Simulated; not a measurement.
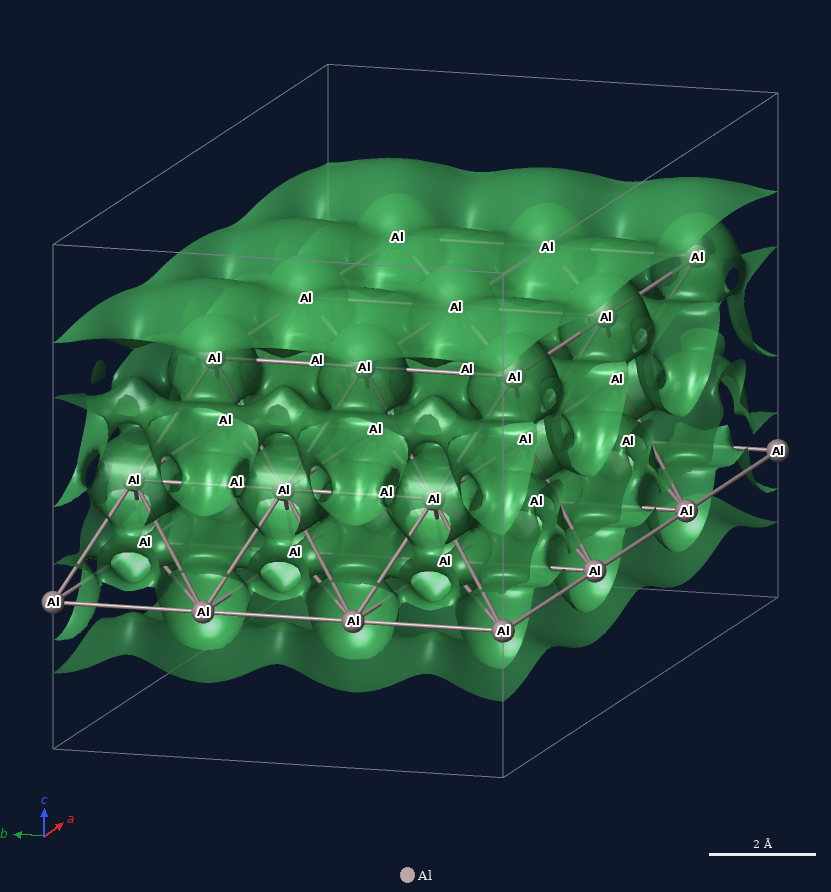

Al (slab). Isosurface of the ELF at 0.55 (green), seen at an oblique angle. Only the valence region is drawn (cores and ρ < 0.01 e/Å³ removed). Sticks mark near contacts.

Computed without spin polarisation.

Level of theory: DFT PBE, scalar-relativistic, plane waves, PAW.

Core electrons are frozen (PAW), and the valence fields are smoothed inside the atomic spheres.

### Describe the localisation domains.

The surface consists of sheets that run through the cell in two directions, counted in one cell of 27 atoms. Counts are for one cell; the picture repeats the cell along the surface. There are no localised bonds or lone pairs at this value.

Values along some short contacts:
Al–Al (2.83 Å): the ELF peaks at about 0.65 between the atoms.

### Does the calculation make it a metal, or give it a gap?

It is metallic or semimetallic at this level of theory: no gap opens.

The PBE relaxation behind this (27 atoms in its input) needed 37 s (wall time) on 4 threads of Arm Neoverse V1, with a peak memory of 1.6 GiB. The host was shared with other jobs. The program was a development build.
